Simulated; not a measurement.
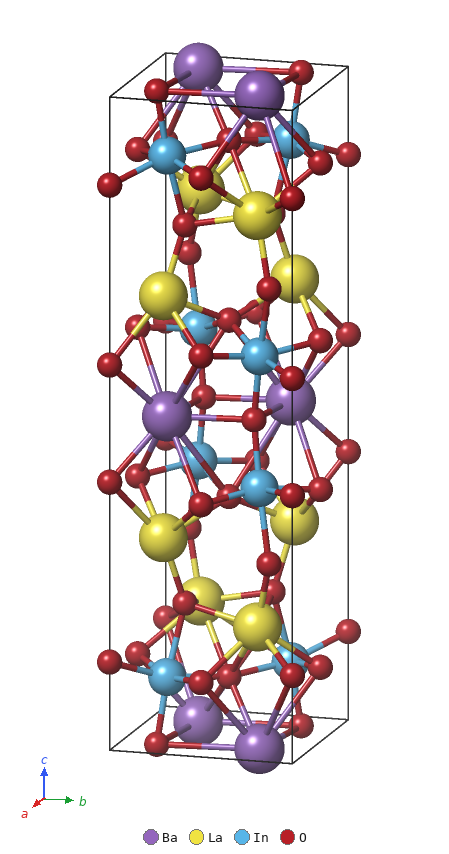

The crystal in a ball-and-stick representation, seen slightly off an axis. The frame is the conventional unit cell; atoms at its boundary are shown with their periodic copies.

Cell: a = 5.91 Å, b = 5.91 Å, c = 20.83 Å, α = 90.00°, β = 90.00°, γ = 90.00°.

A stick is drawn for Ba–O up to 3.65 Å, In–O up to 2.69 Å, La–O up to 3.24 Å (cut-off distances).

The composition is BaLa$_{2}$In$_{2}$O$_{7}$.

> What is In bonded to?

Six O in a distorted octahedral arrangement at about 2.1 to 2.4 Å.

> What is the topology of the bonding, in broad terms?

The bonds build a three-dimensional framework.

The starting point was a structure as deposited in the Crystallography Open Database. The atoms were relaxed in a fixed cell with DFT, PBE, plane-wave PAW, scalar-relativistic.

At this level of theory the cell isn't at rest (compressed, at 4 GPa), so its distances can differ from those at equilibrium, the more so the softer the solid.

The run behind this (48 atoms in its input) needed 13 min (wall time) on one thread of Intel Xeon Platinum 8175M (Skylake/Cascade Lake). The host was shared with other jobs. The program was a development build.
